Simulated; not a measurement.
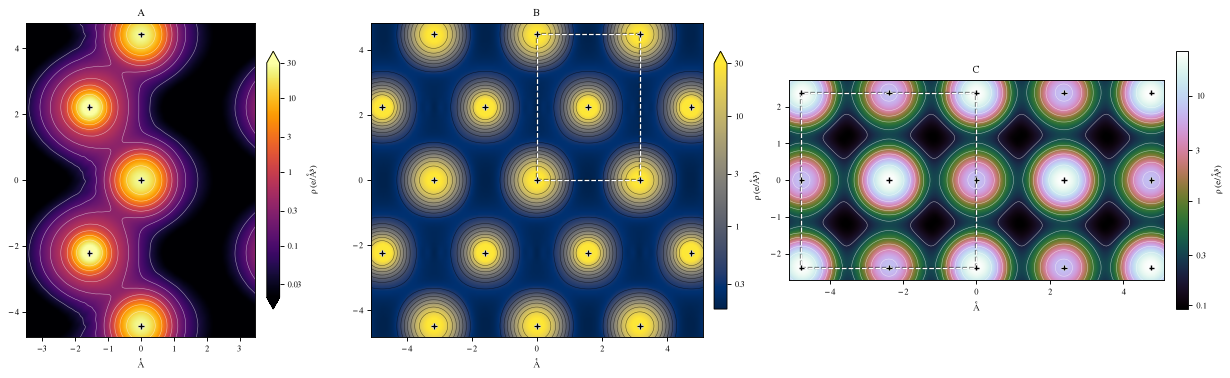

The valence pseudo-density of 3 systems, each on a plane through atoms (crosses mark nuclei in the plane).

Theory: DFT PBE, scalar-relativistic, plane waves, PAW.

System 1: HfCo, the (011) plane of the conventional cell. Space group Pm-3m; spin-polarised.

System 2: CdO, the (001) plane of the conventional cell. Space group Fm-3m.

```
Cd O
1.0
     4.76768    0.00000    0.00000
     0.00000    4.76768    0.00000
     0.00000    0.00000    4.76768
Cd O
4 4
Direct
  0.00000 0.00000 0.00000
  0.50000 0.50000 0.00000
  0.50000 0.00000 0.50000
  0.00000 0.50000 0.50000
  0.50000 0.00000 0.00000
  0.00000 0.50000 0.00000
  0.00000 0.00000 0.50000
  0.50000 0.50000 0.50000
```

System 3: CdSe, the (110) plane of the conventional cell. Space group F-43m; a structure from a database of computed crystals, not necessarily the ambient phase; changed on purpose from its base cell (volume × 1.03).

Q: Which map belongs to which system?

A: Panel A is system 3, CdSe: the plane holds Cd and Se. Cd–Se (2.71 Å): ρ is about 0.34 e/Å³ halfway. Panel B is system 1, HfCo: the plane holds Hf and Co. Hf–Co (2.74 Å): ρ at the midpoint is about 0.28 e/Å³. Panel C is system 2, CdO: the plane holds Cd and O. Cd–O (2.38 Å): ρ at the midpoint is about 0.33 e/Å³.

Wall-clock times with 2 atoms in the input: PBE single point (2 runs), 8.3 to 15 s each on one thread (processor not recorded); PBE cell relaxation, 60 s on one thread of Arm Neoverse V2. Each time covers all that its run computed. Some hosts were shared, so the times are rough. The program was a development build.
